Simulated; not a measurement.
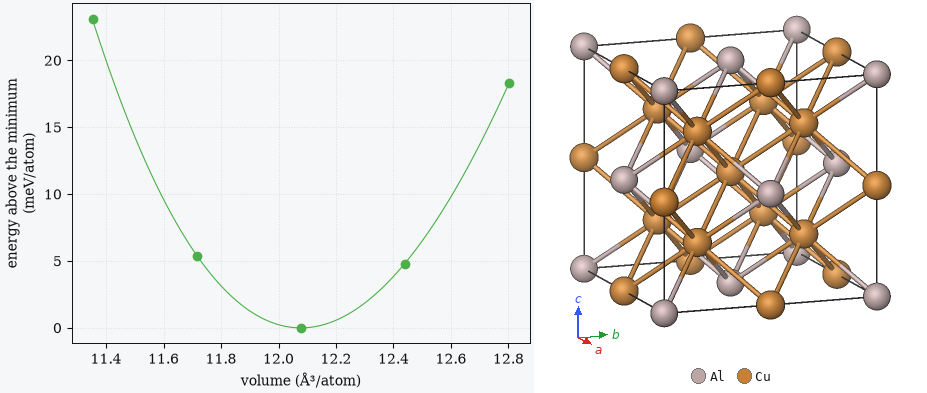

The picture above shows the energy above the minimum against volume for AlCu₃, space group Fm-3m (No. 225). The conventional cell is drawn beside the plot.

Structure:
```cif
data_structure
_symmetry_space_group_name_H-M 'P 1'
_symmetry_Int_Tables_number 1
_cell_length_a 4.0880
_cell_length_b 4.0880
_cell_length_c 4.0880
_cell_angle_alpha 60.000
_cell_angle_beta 60.000
_cell_angle_gamma 60.000
_cell_volume 48.31
loop_
_atom_site_label
_atom_site_type_symbol
_atom_site_fract_x
_atom_site_fract_y
_atom_site_fract_z
_atom_site_occupancy
Al1 Al 0.00000 0.00000 0.00000 1
Cu1 Cu 0.50000 0.50000 0.50000 1
Cu2 Cu 0.25000 0.25000 0.25000 1
Cu3 Cu 0.75000 0.75000 0.75000 1
```

Calculation: third-order Birch-Murnaghan fit to density functional energies at scaled volumes of the given relaxed cell, shape and atoms relaxed at each volume (as far as symmetry leaves them free); energies count from the fitted minimum; plane waves with PAW datasets, Γ-centred k mesh. Level: r2SCAN, no spin polarisation.

| setting | value |
| --- | --- |
| wave cutoff | 500 eV |
| k mesh | 12×12×12 |
| occupations | Gaussian |
| smearing width | 0.1 eV |

From this curve and the settings, what does the calculation give for the pressure at the same points?

The pressure falls from 10.81 GPa at volume 11.353 Å³/atom to −7.66 GPa at 12.802 Å³/atom, and changes sign near 12.08 Å³/atom.

| volume (Å³/atom) | pressure (GPa) |
| --- | --- |
| 11.353 | 10.81 |
| 11.715 | 4.94 |
| 12.077 | 0.00 |
| 12.440 | −4.16 |
| 12.802 | −7.66 |

Wall-clock times with 4 atoms in the input, where recorded: r2SCAN single point (4 runs), 12 to 15 s each; r2SCAN cell relaxation, 66 s. They ran on one thread of Intel Xeon Platinum 8259CL (Skylake/Cascade Lake). Launch command: `dft run input.yaml --threads 1 --pin off --max-ram 2560MiB --backend cpu --events-out ev --progress --plain --runs-dir out`. Each time covers all that its run computed. The hosts were shared, so the times are rough. The program was a development build.
